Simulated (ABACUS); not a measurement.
# Single-point calculation at one volume of an equation of state of Ru (part 2 of 2)

Ru (P6₃/mmc, 2 atoms in the cell); Kohn-Sham DFT of a periodic cell, PBE, PseudoDojo NC SR 0.4.1 PBE standard, no spin polarisation (ABACUS 3.10.1); cutoff 1360.57 eV, 11×11×6 k-mesh, fermi-dirac of 0.05 eV. The structure derives from an entry of the Crystallography Open Database. It belongs to a series of runs on one base structure; here: volume scaled by 0.98. The settings are looser than a standard set-up, so the numbers are not reference values.

Geometry of the input (Å; fractional positions):
```
2.6876  0.0000  0.0000
-1.3438  2.3276  0.0000
0.0000  0.0000  4.2532
Ru 0.6667  0.3333  0.7500
Ru 0.3333  0.6667  0.2500
```

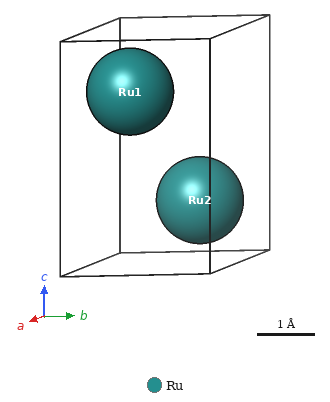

Figure 1. The structure (spheres-only view of the cell of the calculation, seen slightly off an axis; atoms are numbered from 1 in the order of the input).

**Output, continued**
```
----------------------------------------------------------
 E_KohnSham     -404.1168233069      -5498.2914546330
 E_Harris       -404.8818605489      -5508.7003203071
 E_Fermi        1.8903410717         25.7194097386
----------------------------------------------------------

 LCAO ALGORITHM --------------- ION=   1  ELEC=   2--------------------------------

 Density error is 0.00489018432981
----------------------------------------------------------
     Energy           Rydberg                 eV
----------------------------------------------------------
 E_KohnSham     -404.1168222603      -5498.2914403936
 E_Harris       -404.3260268744      -5501.1378151929
 E_Fermi        1.8749137557         25.5095103354
----------------------------------------------------------

 LCAO ALGORITHM --------------- ION=   1  ELEC=   3--------------------------------

 Density error is 0.000147019433237
----------------------------------------------------------
     Energy           Rydberg                 eV
----------------------------------------------------------
 E_KohnSham     -404.1168460342      -5498.2917638538
 E_Harris       -404.1116830487      -5498.2215178325
 E_Fermi        1.8689596232         25.4285002068
----------------------------------------------------------

 LCAO ALGORITHM --------------- ION=   1  ELEC=   4--------------------------------

 Density error is 1.28905579876e-05
----------------------------------------------------------
     Energy           Rydberg                 eV
----------------------------------------------------------
 E_KohnSham     -404.1168460576      -5498.2917641726
 E_Harris       -404.1165848014      -5498.2882095993
 E_Fermi        1.8690891343         25.4302622963
----------------------------------------------------------

 LCAO ALGORITHM --------------- ION=   1  ELEC=   5--------------------------------

 Density error is 1.38648440683e-06
----------------------------------------------------------
     Energy           Rydberg                 eV
----------------------------------------------------------
 E_KohnSham     -404.1168460578      -5498.2917641745
 E_Harris       -404.1168544784      -5498.2918787434
 E_Fermi        1.8690963133         25.4303599722
----------------------------------------------------------

 LCAO ALGORITHM --------------- ION=   1  ELEC=   6--------------------------------

 Density error is 9.21486937415e-08
----------------------------------------------------------
     Energy           Rydberg                 eV
----------------------------------------------------------
 E_KohnSham     -404.1168460579      -5498.2917641756
 E_KS(sigma->0) -404.1163056157      -5498.2844110834
 E_Harris       -404.1168493082      -5498.2918083992
 E_band         -3.3936710164        -46.1732629608
 E_one_elec     -63.5803555016       -865.0551156868
 E_Hartree      58.4860987589        795.7441969124
 E_xc           -68.8209174198       -936.3566184961
 E_Ewald        -330.2005910113      -4492.6095207206
 E_entropy(-TS) -0.0010808842        -0.0147061844
 E_descf        0.0000000000         0.0000000000
 E_exx          0.0000000000         0.0000000000
 E_Fermi        1.8690962268         25.4303587942
----------------------------------------------------------

 charge density convergence is achieved
 final etot is -5498.2917642 eV
 EFERMI = 25.430358794 eV

 STATE ENERGY(eV) AND OCCUPATIONS    NSPIN == 1
 1/64 kpoint (Cartesian) = 0.0000 0.0000 0.0000 (747 pws)
       1       -47.3067     0.00275482
       2       -47.0680     0.00275482
       3       -18.0375     0.00275482
       4       -16.9648     0.00275482
       5       -16.9648     0.00275482
       6       -16.7736     0.00275482
       7       -16.7736     0.00275482
       8       -16.7437     0.00275482
       9        16.5731     0.00275482
      10        18.4583     0.00275482
      11        22.4821     0.00275482
      12        22.4821     0.00275482
      13        22.6891     0.00275482
      14        23.2621     0.00275482
      15        23.2621     0.00275482
      16        23.8516     0.00275482
      17        23.8516     0.00275482
      18        26.6576    6.03534e-14
      19        26.6576    6.03534e-14
      20        36.1276        0.00000

 2/64 kpoint (Cartesian) = -0.033825 0.019529 0.0000 (752 pws)
       1       -47.2928      0.0165289
       2       -47.0625      0.0165289
       3       -18.0076      0.0165289
       4       -17.0340      0.0165289
       5       -16.9878      0.0165289
       6       -16.8451      0.0165289
       7       -16.7828      0.0165289
       8       -16.7585      0.0165289
       9        16.8681      0.0165289
      10        18.6969      0.0165289
      11        21.9849      0.0165289
      12        22.7649      0.0165289
      13        23.0622      0.0165289
      14        23.1867      0.0165289
      15        23.5200      0.0165289
      16        23.5332      0.0165289
      17        23.6492      0.0165289
      18        25.9331    7.10041e-07
      19        26.7687    3.92074e-14
      20        36.1440        0.00000

 3/64 kpoint (Cartesian) = -0.067650 0.039058 0.0000 (760 pws)
       1       -47.2544      0.0165289
       2       -47.0486      0.0165289
       3       -17.9208      0.0165289
       4       -17.2194      0.0165289
       5       -17.0470      0.0165289
       6       -17.0321      0.0165289
       7       -16.8094      0.0165289
       8       -16.8032      0.0165289
       9        17.6596      0.0165289
      10        19.2311      0.0165289
      11        21.4256      0.0165289
      12        22.4482      0.0165289
      13        22.7772      0.0165289
      14        23.1808      0.0165289
      15        23.5747      0.0165289
      16        23.8660      0.0165289
      17        24.2504      0.0165289
      18        24.7430      0.0165289
      19        26.9956    4.19479e-16
      20        36.3180        0.00000

 4/64 kpoint (Cartesian) = -0.10147 0.058586 0.0000 (768 pws)
       1       -47.2011      0.0165289
       2       -47.0332      0.0165289
       3       -17.7894      0.0165289
       4       -17.4610      0.0165289
       5       -17.2669      0.0165289
       6       -17.1205      0.0165289
       7       -16.8770      0.0165289
       8       -16.8469      0.0165289
       9        18.5815      0.0165289
      10        19.3867      0.0165289
      11        20.9777      0.0165289
      12        21.6151      0.0165289
      13        22.6683      0.0165289
      14        22.7111      0.0165289
      15        23.9835      0.0165289
      16        24.7645      0.0165289
      17        24.9838      0.0165267
      18        25.3104      0.0151542
      19        27.1989    7.19766e-18
      20        37.2412        0.00000

 5/64 kpoint (Cartesian) = -0.13530 0.078115 0.0000 (782 pws)
       1       -47.1467      0.0165289
       2       -47.0240      0.0165289
       3       -17.6804      0.0165289
       4       -17.6384      0.0165289
       5       -17.4722      0.0165289
       6       -17.1849      0.0165289
       7       -16.9734      0.0165289
       8       -16.8829      0.0165289
       9        18.7872      0.0165289
      10        19.3202      0.0165289
      11        19.8553      0.0165289
      12        22.2601      0.0165289
      13        22.6719      0.0165289
      14        23.3256      0.0165289
      15        23.5129      0.0165289
      16        25.9978    1.94943e-07
      17        26.4362    3.03370e-11
      18        26.7466    6.10436e-14
      19        27.3295    5.28051e-19
      20        39.3067        0.00000

 6/64 kpoint (Cartesian) = -0.16912 0.097644 0.0000 (786 pws)
       1       -47.1087      0.0165289
       2       -47.0238      0.0165289
       3       -17.8127      0.0165289
       4       -17.5890      0.0165289
       5       -17.5174      0.0165289
       6       -17.2220      0.0165289
       7       -17.0613      0.0165289
       8       -16.9047      0.0165289
       9        18.5490      0.0165289
      10        19.2881      0.0165289
      11        19.3471      0.0165289
      12        22.0381      0.0165289
      13        23.2725      0.0165289
      14        23.5338      0.0165289
      15        23.9202      0.0165289
      16        26.7789    3.20143e-14
      17        27.2222    4.51554e-18
      18        27.3895    1.59073e-19
      19        29.6436    4.19444e-39
      20        35.3716    7.40778e-89

[... levels at 58 further k points ...]

 correction force for each atom along direction 1 is 1.08143e-14
 correction force for each atom along direction 2 is -2.78613e-15
 correction force for each atom along direction 3 is -2.25514e-16
------------------------------------------------------------------------------------------
 TOTAL-FORCE (eV/Angstrom)
------------------------------------------------------------------------------------------
                       Ru1         0.0000000000         0.0000000000         0.0000000000
                       Ru2         0.0000000000         0.0000000000         0.0000000000
------------------------------------------------------------------------------------------

----------------------------------------------------------------
 TOTAL-STRESS (KBAR)
----------------------------------------------------------------
       285.8231363993        -0.0000000061         0.0000000000
        -0.0000000061       285.8231363909         0.0000000000
         0.0000000000         0.0000000000       280.1560833822
----------------------------------------------------------------
 TOTAL-PRESSURE: 283.934119 KBAR

 --------------------------------------------
 !FINAL_ETOT_IS -5498.2917641756457670 eV
 --------------------------------------------
```

**Standard output**
```
ABACUS v3.10.1

               Atomic-orbital Based Ab-initio Computation at UStc

%%%%%%%%%%%%%%%%%%%%%%%%%%%%%%%%%%%%%%%%%%%%%%%%%%%%%%%%%%%%%%%%%%%%%%%%%%%%%%%%%%%%%%%%%%%%%%%%%%%%%%%%%
 Warning: the number of valence electrons in pseudopotential > 8 for Ru: [Kr] 4d7 5s1
 Pseudopotentials with additional electrons can yield (more) accurate outcomes, but may be less efficient.
 If you're confident that your chosen pseudopotential is appropriate, you can safely ignore this warning.
%%%%%%%%%%%%%%%%%%%%%%%%%%%%%%%%%%%%%%%%%%%%%%%%%%%%%%%%%%%%%%%%%%%%%%%%%%%%%%%%%%%%%%%%%%%%%%%%%%%%%%%%%

 UNIFORM GRID DIM        : 36 * 36 * 54
 UNIFORM GRID DIM(BIG)   : 9 * 9 * 27
 ---------------------------------------------------------
 Self-consistent calculations for electrons
 ---------------------------------------------------------
 SPIN    KPOINTS         PROCESSORS  THREADS     NBASE
 1       64              4           4           20
 ---------------------------------------------------------
 Use Systematically Improvable Atomic bases
 ---------------------------------------------------------
 ELEMENT ORBITALS        NBASE       NATOM       XC
 Ru      2s1p1d-7au      10          2
 ---------------------------------------------------------
 Initial plane wave basis and FFT box
 ---------------------------------------------------------
 -------------------------------------------
 SELF-CONSISTENT :
 -------------------------------------------
 START CHARGE      : atomic
 ITER       ETOT/eV          EDIFF/eV         DRHO
 GE1     -5.49829145e+03   0.00000000e+00   1.6436e-02
 GE2     -5.49829144e+03   1.42393686e-05   4.8902e-03
 GE3     -5.49829176e+03  -3.23460175e-04   1.4702e-04
 GE4     -5.49829176e+03  -3.18749084e-07   1.2891e-05
 GE5     -5.49829176e+03  -1.97060891e-09   1.3865e-06
 GE6     -5.49829176e+03  -1.11600811e-09   9.2149e-08
----------------------------------------------------------------
 TOTAL-STRESS (KBAR)
----------------------------------------------------------------
       285.8231363993        -0.0000000061         0.0000000000
        -0.0000000061       285.8231363909         0.0000000000
         0.0000000000         0.0000000000       280.1560833822
----------------------------------------------------------------
 TOTAL-PRESSURE: 283.934119 KBAR
```

**Results in brief**

- outcome: converged
- space group (tolerance 0.01 Å): P6₃/mmc (194)
- electrons treated: 32
- free energy: −5498.2918 eV
- Fermi energy: 25.430 eV
- gap on the k-point mesh: none (metallic)
- pressure: 28.39 GPa
- largest force (length of the vector): under 0.001 eV/Å

**Remarks**

Settings noted for this run: volume scaled by 0.98. The settings depart from the standard set-up of this series, which can bear on the numbers. Points of doubt noted for this run: home made orbitals.

Hardware: 4 MPI ranks of AMD EPYC 7B13 (Zen 3). The host was shared with other jobs.
